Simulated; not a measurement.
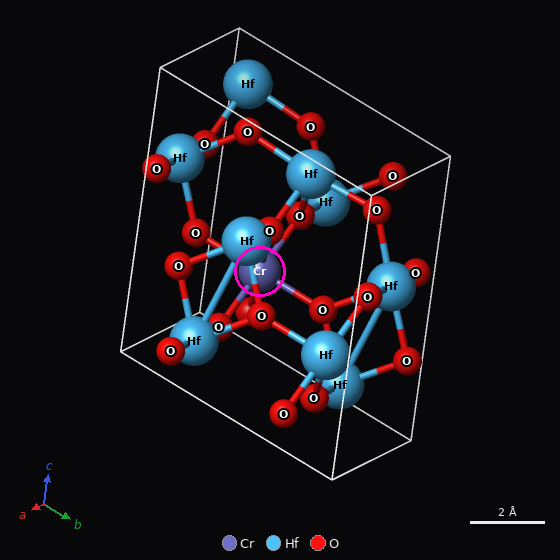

The figure gives a ball-and-stick picture of the atoms, viewed slightly off an axis. Lines trace the edges of the supercell. The host is HfO2, in a cell of 24 sites, and the cell carries a charge of -1. A ring marks the defect's site.

Which defect is modelled here, and what are its neighbours?

Chromium on a hafnium site (a substitutional impurity). It is bonded to six O in a distorted octahedral arrangement at about 2.0 Å. Some metal-metal contacts may not be counted.

Theory: DFT PBEsol, scalar-relativistic, plane waves, PAW. Numerical settings: 420 eV cutoff, a 2×2×2 k-point grid, Gaussian smearing of 0.01 eV, collinear spins.

Is there a net moment in the defective cell?

Yes, a net moment of 3.0 μB per cell in this solution.

The atoms were relaxed in the host's cell with the program, DFT PBEsol, scalar-relativistic, plane waves, PAW.

Timing: the PBEsol relaxation behind this (24 atoms in its input) took 16 s (wall time) on 4 threads of AMD EPYC 9R45 (Zen 5), with a peak memory of 1.7 GiB. The machine was shared with other jobs. The program was a development build.
